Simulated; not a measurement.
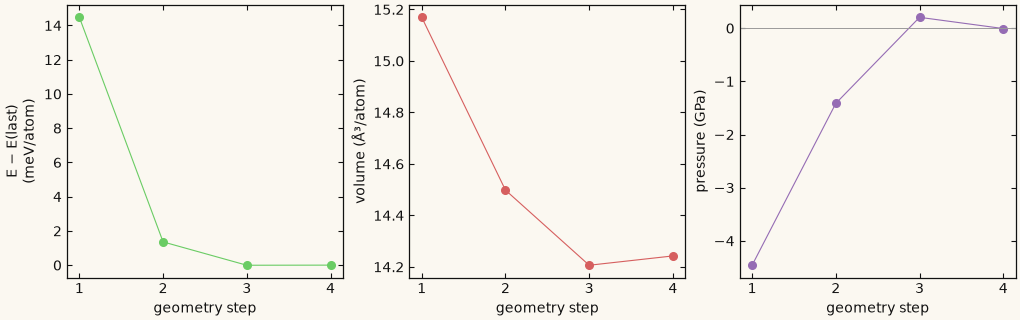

History of a geometry optimisation. Zn (Fm-3m, 1 atom in the cell); DFT PBE+D3(BJ), scalar-relativistic, plane waves, PAW; cutoff 420 eV, 18×18×18 k-mesh, Gaussian smearing of 0.1 eV. Atoms and cell relax. A closing SCF on a freshly chosen basis isn't drawn.

The optimisation met its thresholds at geometry 4, counting the start as the first. The energy fell by about 14 meV/atom from the first step to the last. All forces vanish by symmetry, so only the cell moves. The volume shrinks from 15.17 to 14.24 Å³ per atom (−6.1 %), as the pressure goes from −4.5 GPa to about 0 GPa.

Run time: the PBE+D3(BJ) cell relaxation behind this took 9.8 s on 2 threads (processor not recorded). The program was a development build.
